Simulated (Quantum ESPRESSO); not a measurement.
Electronic-structure run of In$_{2}$Te$_{3}$ (part 3 of 3)

Continued. System: In$_{2}$Te$_{3}$ (5 atoms in the cell). Method: Kohn-Sham DFT of a periodic cell, LDA, GBRV 1.5 LDA, no spin polarisation (Quantum ESPRESSO 7.5); cutoff 761.92 eV, 7×7×7 k-mesh, fermi-dirac of 0.05 eV. The structure derives from a Materials Project entry.

Geometry of the input (Å; fractional positions):
```
-2.2371  6.7068  3.2244
2.2371  -6.7068  3.2244
2.2371  6.7068  -3.2244
Te 0.3710  0.0234  0.3476
Te 0.9732  0.9732  0.0000
Te 0.6759  0.0234  0.6524
In 0.0787  0.2401  0.8387
In 0.4014  0.2401  0.1613
```

### Output, continued
```
   -10.3100 -10.2877 -10.2759 -10.2231 -10.2212 -10.2042 -10.1678 -10.1626
   -10.1554 -10.1481  -6.5938  -6.5463  -5.9383  -1.1120  -1.0347   1.0649
     1.3254   2.1271   2.3277   2.7066   3.0887   3.6939   5.7077   6.2081
     7.7111   7.7391   8.1220   8.5916   8.7870   9.8434  10.2050

          k =-0.0000 0.1803-0.1876 (  9222 PWs)   bands (ev):

   -10.3104 -10.2851 -10.2426 -10.2250 -10.2223 -10.2130 -10.1745 -10.1651
   -10.1509 -10.1426  -7.0881  -6.6110  -5.9603  -1.2355  -0.3899   1.7451
     2.0048   2.3176   2.5232   2.9350   3.4347   4.3889   5.2425   5.5778
     6.7955   7.9594   8.0832   8.3577   9.0712   9.4831   9.7210

          k =-0.8110-0.0902-0.1876 (  9215 PWs)   bands (ev):

   -10.3106 -10.2851 -10.2562 -10.2217 -10.2178 -10.2134 -10.1734 -10.1638
   -10.1528 -10.1438  -6.9449  -6.5893  -5.9733  -1.1385  -0.5302   1.5567
     1.8616   2.2014   2.3147   2.7871   3.2655   4.1018   5.6205   5.8011
     6.9897   7.5730   8.0947   8.7081   8.9542   9.4178   9.8921

          k =-0.6758-0.0451-0.1876 (  9236 PWs)   bands (ev):

   -10.3116 -10.2883 -10.2783 -10.2195 -10.2183 -10.2035 -10.1698 -10.1625
   -10.1556 -10.1474  -6.6700  -6.4731  -5.9535  -1.1873  -0.8727   1.1389
     1.6361   2.0749   2.1823   2.6402   2.9091   3.5946   5.8462   6.0295
     7.2291   7.5602   7.8780   8.8400   9.0571   9.8261  10.0978

          k =-0.5407-0.0000-0.1876 (  9253 PWs)   bands (ev):

   -10.3158 -10.3026 -10.2793 -10.2200 -10.2181 -10.1960 -10.1668 -10.1619
   -10.1564 -10.1499  -6.4146  -6.3965  -5.9036  -1.3130  -1.2943   1.1255
     1.3901   1.9333   1.9454   2.5295   3.1073   3.3315   5.6216   5.9865
     7.1875   7.2808   7.9762   9.0007   9.2984   9.8485   9.8662

          k = 0.0000 0.1353-0.0938 (  9240 PWs)   bands (ev):

   -10.3080 -10.2940 -10.2332 -10.2275 -10.2225 -10.2095 -10.1749 -10.1659
   -10.1510 -10.1432  -7.2505  -6.4838  -5.8551  -1.3852  -0.1799   1.3471
     1.8263   2.2383   2.6314   2.9706   3.6464   4.4895   5.2171   5.8995
     6.9302   7.8218   8.0168   8.1286   9.2628   9.4166   9.8819

          k = 0.1352 0.1803-0.0938 (  9238 PWs)   bands (ev):

   -10.3093 -10.2941 -10.2494 -10.2200 -10.2181 -10.2104 -10.1743 -10.1645
   -10.1531 -10.1441  -7.0996  -6.4772  -5.8822  -1.3149  -0.2756   1.5207
     1.7200   2.0234   2.3382   2.6987   3.3875   4.1297   5.7273   6.0394
     7.0373   7.3484   7.7930   8.6100   9.0825   9.6308   9.9196

          k =-0.6758-0.0902-0.0938 (  9253 PWs)   bands (ev):

   -10.3129 -10.2947 -10.2734 -10.2163 -10.2157 -10.2031 -10.1712 -10.1637
   -10.1553 -10.1470  -6.7897  -6.3879  -5.9128  -1.3006  -0.6601   1.1657
     1.6916   1.9703   2.2682   2.5543   2.9082   3.5588   5.6522   5.9623
     6.8685   7.1680   7.7895   9.2672   9.6259   9.7638   9.9286

          k =-0.5407-0.0451-0.0938 (  9259 PWs)   bands (ev):

   -10.3182 -10.3041 -10.2781 -10.2164 -10.2155 -10.1958 -10.1690 -10.1638
   -10.1554 -10.1491  -6.4510  -6.3763  -5.9163  -1.3255  -1.1595   1.1322
     1.6108   1.9613   2.1460   2.2932   3.0004   3.1818   5.5001   5.8156
     6.5725   6.9462   7.9164   9.1587   9.5404  10.1273  10.2709

          k =-0.4055-0.0000-0.0938 (  9252 PWs)   bands (ev):

   -10.3158 -10.3109 -10.2692 -10.2187 -10.2159 -10.1976 -10.1675 -10.1653
   -10.1547 -10.1498  -6.6260  -6.2510  -5.8215  -1.5390  -0.9708   1.2457
     1.2698   1.7842   1.9966   2.4760   3.1237   3.3694   5.6722   5.7003
     6.9468   7.0198   8.1963   9.0335   9.1311  10.0716  10.3350

          k =-0.0000 0.0902-0.0000 (  9260 PWs)   bands (ev):

   -10.3055 -10.2978 -10.2302 -10.2285 -10.2229 -10.2081 -10.1742 -10.1672
   -10.1502 -10.1444  -7.3346  -6.4085  -5.7929  -1.4662  -0.0223   0.9847
     1.4884   2.2487   2.9240   3.2949   3.7099   4.5413   4.9199   6.0809
     7.1932   7.7958   7.9384   8.0044   9.4372   9.4522  10.3313

          k = 0.1352 0.1353-0.0000 (  9246 PWs)   bands (ev):

   -10.3075 -10.2982 -10.2452 -10.2213 -10.2185 -10.2088 -10.1739 -10.1657
   -10.1524 -10.1449  -7.1914  -6.4013  -5.8180  -1.4183  -0.1323   1.2252
     1.7031   1.7945   2.4011   3.0165   3.4228   4.1009   5.6594   6.3833
     7.2422   7.3233   7.7780   8.3739   8.9891   9.7747   9.9311

          k = 0.2703 0.1803-0.0000 (  9257 PWs)   bands (ev):

   -10.3127 -10.2995 -10.2680 -10.2161 -10.2148 -10.2034 -10.1713 -10.1649
   -10.1546 -10.1474  -6.8732  -6.3289  -5.8641  -1.3947  -0.5322   1.1791
     1.6029   1.8636   2.2414   2.6351   2.9315   3.5220   5.6659   6.1532
     6.7542   7.1058   7.8935   9.3454   9.4993   9.7497   9.8326

          k =-0.5407-0.0902-0.0000 (  9260 PWs)   bands (ev):

   -10.3185 -10.3065 -10.2758 -10.2154 -10.2141 -10.1960 -10.1695 -10.1652
   -10.1546 -10.1490  -6.5011  -6.3467  -5.9008  -1.3948  -1.0367   1.1655
     1.6301   1.9283   2.2407   2.3398   2.8683   3.0880   5.2921   6.0384
     6.2711   7.0200   8.0177   8.9983   9.3486   9.9865  10.5820

          k =-0.4055-0.0451-0.0000 (  9261 PWs)   bands (ev):

   -10.3161 -10.3122 -10.2685 -10.2173 -10.2146 -10.1977 -10.1683 -10.1664
   -10.1542 -10.1497  -6.6361  -6.2511  -5.8215  -1.5533  -0.9041   1.3080
     1.4053   1.8372   2.0226   2.3006   2.8879   3.3275   5.6395   6.0301
     6.5441   7.1107   8.1282   8.7866   9.1778   9.8970  10.3265

          k =-0.2703-0.0000-0.0000 (  9246 PWs)   bands (ev):

   -10.3084 -10.3077 -10.2549 -10.2212 -10.2172 -10.2048 -10.1685 -10.1677
   -10.1527 -10.1498  -6.9975  -6.2341  -5.7558  -1.5716  -0.3936   1.1642
     1.3924   1.6170   1.8262   2.9462   3.2121   3.6583   5.8071   6.4591
     7.3348   7.4246   8.2922   8.6559   8.8260   9.5021  10.1895

          k =-0.0000 0.0000 0.3751 (  9246 PWs)   bands (ev):

   -10.3122 -10.2666 -10.2622 -10.2215 -10.2209 -10.2177 -10.1736 -10.1650
   -10.1503 -10.1427  -6.8425  -6.8243  -6.0339  -0.9998  -0.6812   1.5265
     2.4459   2.4503   2.8252   3.0436   3.0878   4.3129   4.9198   5.4885
     6.5938   8.1215   8.2788   8.4409   8.9688   9.6723   9.8918

          k =-0.0000-0.0451 0.4689 (  9218 PWs)   bands (ev):

   -10.3134 -10.2805 -10.2475 -10.2246 -10.2193 -10.2133 -10.1756 -10.1637
   -10.1518 -10.1416  -6.9863  -6.6965  -6.0180  -0.9892  -0.5714   1.5843
     2.1674   2.2613   2.8974   2.9925   3.3169   4.4342   5.0256   5.2949
     6.3633   7.9656   8.0483   8.5808   9.1098   9.6758   9.8657

          k = 0.1352 0.0000 0.4689 (  9227 PWs)   bands (ev):

   -10.3122 -10.2811 -10.2606 -10.2209 -10.2157 -10.2144 -10.1740 -10.1632
   -10.1533 -10.1434  -6.8775  -6.6453  -6.0062  -0.9654  -0.6770   1.4665
     1.9996   2.2225   2.3168   3.0081   3.1028   4.0632   5.5925   5.5962
     6.8332   7.5692   8.0317   8.8634   9.0222   9.5549   9.8038

          k =-0.0000 0.2254-0.0938 (  9216 PWs)   bands (ev):

   -10.3123 -10.2906 -10.2367 -10.2270 -10.2185 -10.2099 -10.1767 -10.1637
   -10.1527 -10.1415  -7.1352  -6.5998  -5.9211  -1.2292  -0.2362   1.7111
     2.0241   2.1502   2.3704   3.0795   3.3477   4.5340   5.2982   5.5863
     6.3092   7.9344   7.9501   8.4070   9.2498   9.3304   9.8030

          k =-0.8110-0.0451-0.0938 (  9221 PWs)   bands (ev):

   -10.3123 -10.2901 -10.2548 -10.2182 -10.2143 -10.2118 -10.1754 -10.1630
   -10.1543 -10.1428  -6.9895  -6.5835  -5.9365  -1.1724  -0.3507   1.6399
     1.8703   1.9952   2.4361   2.7630   3.0962   4.1426   5.5701   5.7712
     6.7505   7.3101   7.6459   8.9332   9.3208   9.5441   9.7869

          k =-0.6758 0.0000-0.0938 (  9257 PWs)   bands (ev):

   -10.3142 -10.2867 -10.2822 -10.2154 -10.2151 -10.2024 -10.1718 -10.1628
   -10.1560 -10.1465  -6.7228  -6.4419  -5.9482  -1.2003  -0.7394   1.1431
     1.9023   2.0116   2.0849   2.7060   2.8468   3.5368   5.6450   5.6885
     6.8834   6.9986   7.6787   9.3531   9.7154   9.9890  10.1259

          k = 0.0000 0.1803-0.0000 (  9238 PWs)   bands (ev):

   -10.3103 -10.2949 -10.2325 -10.2280 -10.2191 -10.2085 -10.1765 -10.1646
   -10.1525 -10.1421  -7.2337  -6.5200  -5.8538  -1.3527  -0.0775   1.3461
     1.9133   2.1433   2.5907   3.0611   3.3849   4.5706   5.2950   5.8903
     6.5108   7.8880   7.9182   8.2010   9.2449   9.3709   9.9464

          k = 0.1352 0.2254-0.0000 (  9225 PWs)   bands (ev):

   -10.3112 -10.2944 -10.2515 -10.2179 -10.2150 -10.2100 -10.1756 -10.1636
   -10.1542 -10.1431  -7.0750  -6.5221  -5.8811  -1.2863  -0.1992   1.5881
     1.6875   2.1407   2.3204   2.7135   3.1296   4.1828   5.7168   5.9173
     6.8220   7.1924   7.5403   8.7736   9.2972   9.6183   9.9966

          k =-0.6758-0.0451-0.0000 (  9255 PWs)   bands (ev):

   -10.3149 -10.2908 -10.2785 -10.2145 -10.2136 -10.2022 -10.1724 -10.1634
   -10.1559 -10.1464  -6.7692  -6.4148  -5.9259  -1.2408  -0.6510   1.1112
     1.8666   2.0280   2.2134   2.6106   2.8474   3.5739   5.4703   5.6957
     6.6940   6.8740   7.6404   9.4706  10.0568  10.0793  10.1145

          k =-0.5407 0.0000-0.0000 (  9248 PWs)   bands (ev):

   -10.3197 -10.3037 -10.2784 -10.2146 -10.2144 -10.1955 -10.1701 -10.1642
   -10.1553 -10.1486  -6.4448  -6.3823  -5.9327  -1.2394  -1.1819   1.1203
     1.7043   2.0320   2.0369   2.3699   3.0402   3.0843   5.3096   5.7510
     6.4690   6.6377   7.8324   9.4182   9.6976  10.0734  10.5787

          k =-0.0000-0.0000 0.5627 (  9210 PWs)   bands (ev):

   -10.3141 -10.2890 -10.2383 -10.2268 -10.2168 -10.2101 -10.1774 -10.1628
   -10.1533 -10.1408  -7.0604  -6.6761  -5.9491  -1.1462  -0.2629   1.8167
     1.9435   2.1171   2.6995   3.0443   3.1216   4.5547   5.2370   5.4443
     6.0899   7.8972   7.9779   8.5202   9.2490   9.4358   9.6906

          k =-0.0000 0.2705-0.0000 (  9214 PWs)   bands (ev):

   -10.3134 -10.2928 -10.2344 -10.2277 -10.2164 -10.2089 -10.1778 -10.1630
   -10.1537 -10.1408  -7.1170  -6.6482  -5.8984  -1.2555  -0.0837   1.7265
     2.0774   2.1090   2.4236   2.9471   3.1523   4.5955   5.3273   5.6935
     6.0724   7.8972   7.9760   8.3769   9.2476   9.3267   9.6278

          k =-0.8110-0.0000-0.0000 (  9220 PWs)   bands (ev):

   -10.3127 -10.2924 -10.2543 -10.2167 -10.2126 -10.2113 -10.1762 -10.1628
   -10.1549 -10.1424  -6.9993  -6.6012  -5.9073  -1.2207  -0.2207   1.6103
     1.8592   2.0600   2.5073   2.7935   2.8170   4.2167   5.4557   5.8706
     6.7074   7.1549   7.4526   8.9442   9.3361   9.7440   9.9011

     the Fermi energy is     4.6871 ev

!    total energy              =    -345.92587715 Ry
     estimated scf accuracy    <          5.6E-11 Ry
     smearing contrib. (-TS)   =      -0.00010409 Ry
     internal energy E=F+TS    =    -345.92577306 Ry

     The total energy is F=E-TS. E is the sum of the following terms:
     one-electron contribution =    -156.92251041 Ry
     hartree contribution      =     102.37497081 Ry
     xc contribution           =    -117.43403128 Ry
     ewald contribution        =    -173.94420218 Ry

     convergence has been achieved in  11 iterations

     Forces acting on atoms (cartesian axes, Ry/au):

     atom    1 type  1   force =     0.00000000   -0.00446264   -0.00346599
     atom    2 type  1   force =    -0.00000000   -0.00000000    0.00729592
     atom    3 type  1   force =     0.00000000    0.00446264   -0.00346599
     atom    4 type  2   force =     0.00000000    0.00107681   -0.00018197
     atom    5 type  2   force =    -0.00000000   -0.00107681   -0.00018197

     Total force =     0.010930     Total SCF correction =     0.000021

     Computing stress (Cartesian axis) and pressure

          total   stress  (Ry/bohr**3)                   (kbar)     P=      -30.10
  -0.00019658   0.00000000   0.00000000          -28.92        0.00        0.00
   0.00000000  -0.00020854  -0.00000000            0.00      -30.68       -0.00
   0.00000000   0.00000000  -0.00020877            0.00        0.00      -30.71

=------------------------------------------------------------------------------=
   JOB DONE.
=------------------------------------------------------------------------------=
```

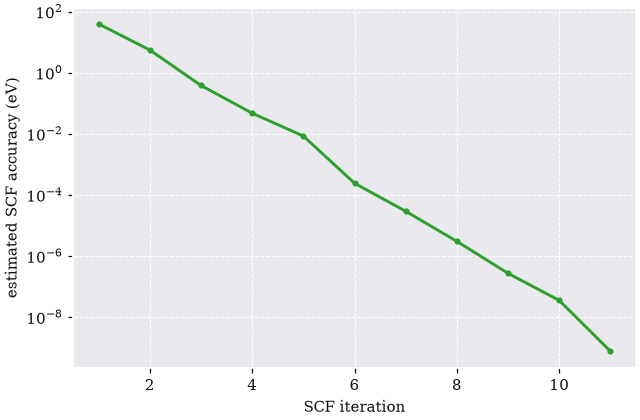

Fig. 1: Convergence of the self-consistent field: estimated SCF accuracy against the iteration. The field takes 11 iterations in all.

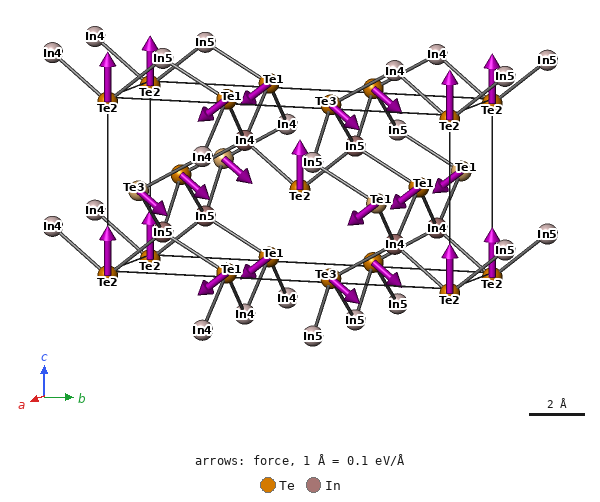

Fig. 2: Forces on the atoms as pink arrows (ball-and-stick view of the cell 2 times as large as that of the calculation, set on its symmetry axes, seen slightly off an axis; neighbours outside the cell are drawn fainter; atoms are numbered from 1 in the order of the input). The largest act on Te2 (0.19 eV/Å); Te1, Te3 (0.15 eV/Å). The geometry is not a stationary point of this energy.

Time and hardware: the LDA band structure behind this (5 atoms in its input) took 9.7 min on 2 MPI ranks of Arm Neoverse V2. The host was shared, so the time is rough.
